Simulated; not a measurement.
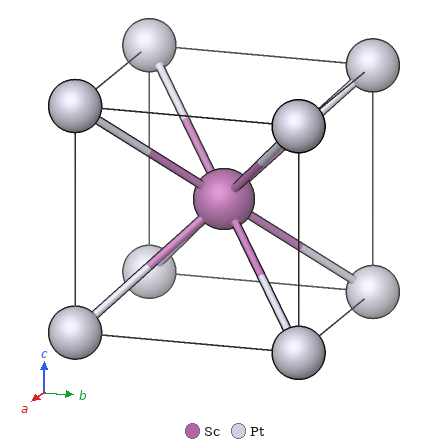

System: ScPt, space group Pm-3m (No. 221). The picture shows the conventional cell.

Structure:
```cif
data_structure
_symmetry_space_group_name_H-M 'P 1'
_symmetry_Int_Tables_number 1
_cell_length_a 3.2603
_cell_length_b 3.2603
_cell_length_c 3.2603
_cell_angle_alpha 90.000
_cell_angle_beta 90.000
_cell_angle_gamma 90.000
_cell_volume 34.66
loop_
_atom_site_label
_atom_site_type_symbol
_atom_site_fract_x
_atom_site_fract_y
_atom_site_fract_z
_atom_site_occupancy
Sc1 Sc 0.50000 0.50000 0.50000 1
Pt1 Pt 0.00000 0.00000 0.00000 1
```

One of the inputs:
```
crystal:
  lattice:
    - [3.1850969741, 0.0, 0.0]
    - [0.0, 3.1850969741, 0.0]
    - [0.0, 0.0, 3.1850969741]
  atoms:
    - { symbol: Sc, position: [0.5, 0.5, 0.5] }
    - { symbol: Pt, position: [0.0, 0.0, 0.0] }
basis:
  ecutwfc: 420
kpoints:
  mp_grid: { grid: [14, 14, 14] }
hamiltonian:
  xc: pbesol
scf:
  occupations: { method: gaussian, width: 0.1 }
output:
  forces: true
  stress: true
  eigenvalues: true
relax:
  adjacent_minimum: "off"
  f_tol: 0.008
  max_steps: 50
  cell: { stress_tol: 0.08, p_target: 12.0 }
```

Run as:
```bash
dft run input.yaml --threads 1 --pin off --max-ram 2560MiB --backend cpu --events-out ev --progress --plain --runs-dir out
```

How it was computed, with an electronic-structure code: volume, enthalpy and cell of a crystal along a series of hydrostatic pressures at zero temperature, keeping its symmetry; changes are against the given cell; the k mesh follows the cell and the gap; plane waves with PAW datasets, Γ-centred k mesh; energies extrapolated to zero smearing. Level: PBEsol, no spin polarisation.

wave cutoff 420 eV; occupations Gaussian; k mesh at zero pressure 14×14×14; smearing width at zero pressure 0.1 eV.

The change of b equals the change of a; the change of c equals the change of a.

Predict the volume change, change of a and enthalpy change against applied pressure. The applied pressure takes the values −1, 0, 1, 4, 12, 25, 50, 90 GPa.

The volume change falls from 0.65 % at applied pressure −1 GPa to −26.63 % at 90 GPa. The change of a falls from 0.22 % at applied pressure −1 GPa to −9.81 % at 90 GPa. The enthalpy change rises from −0.11 eV/atom at applied pressure −1 GPa to 8.14 eV/atom at 90 GPa. The solid is metallic at every point.

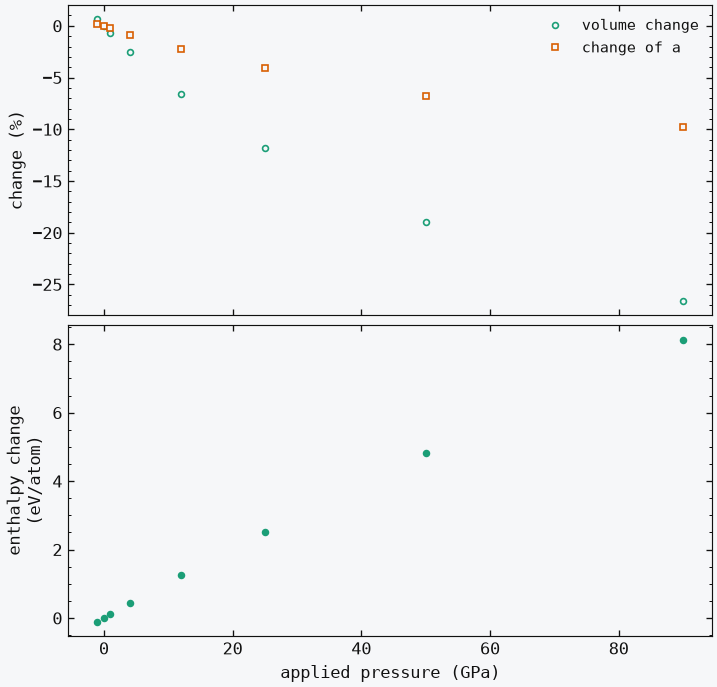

Caveats: far from the equilibrium volume.

Time and hardware: 8 timed runs behind this (inputs of 2 atoms) took 7.6 to 16 s of wall time each (median 14 s), on one thread of Arm Neoverse V2. Of these: PBEsol cell relaxation, 16 s. The hosts were shared, so the times are rough. The program was a development build.
